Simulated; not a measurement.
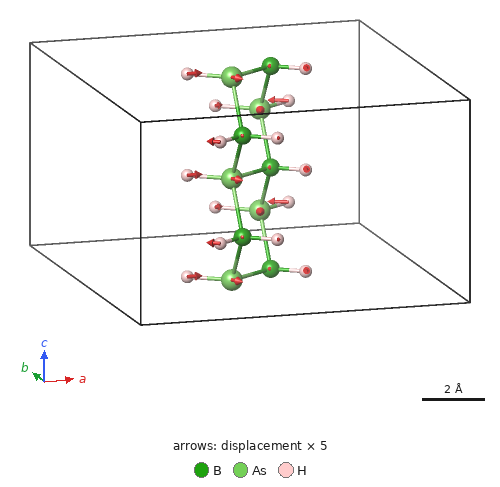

A relaxation of a wire of composition BAsH$_{3}$. The starting structure is drawn; red arrows show the displacements (the part carried along by the change of the cell is left out), 5 times their true length.

Style: ball-and-stick. Shown: the 2 repeat of the cell, with the vacuum cut short, slightly off an axis.

Case: wire along [1 1 0], 4 atoms a period, capped with H.

Computed with DFT PBEsol, scalar-relativistic, plane waves, PAW. (plane-wave cutoff 420 eV; k-point mesh 1 × 1 × 10; occupations gaussian; smearing width 0.05 eV; no spin polarisation; cell relaxed at fixed a, b, alpha, beta, gamma; force threshold 0.02 eV/Å; at most 45 steps)

> Describe the change and its energy.

The atom that moves furthest relative to the structure's centre is an H atom (0.14 Å). By element the largest moves are H 0.14 Å, As 0.10 Å, B 0.02 Å. Along the periodic axis the drawn cell goes c 6.743 → 6.809 Å (+1.0 %). Some distances before and after: As–B 2.065 → 2.032 Å, B–H 1.190 → 1.212 Å, As–B 2.065 → 2.052 Å, As–H 1.520 → 1.527 Å. Bond angles that change, for instance: H–As–H 109.5° → 98.5°, B–As–H 109.5° → 102.7°, H–B–H 109.5° → 115.0°. After 4 accepted moves (5 points after the start) the energy has fallen by 0.184 eV per cell of the calculation. The largest force component goes from 1.3 to 0.014 eV/Å. At 1 point the geometry stayed and the basis and grid were re-selected for the new cell (energy shift of 1.0 meV per cell of the calculation at most each time). Cost: 30 s on 4 threads of Intel(R) Xeon(R) Platinum 8488C (Sapphire Rapids) (shared host), peak memory 0.97 GiB.
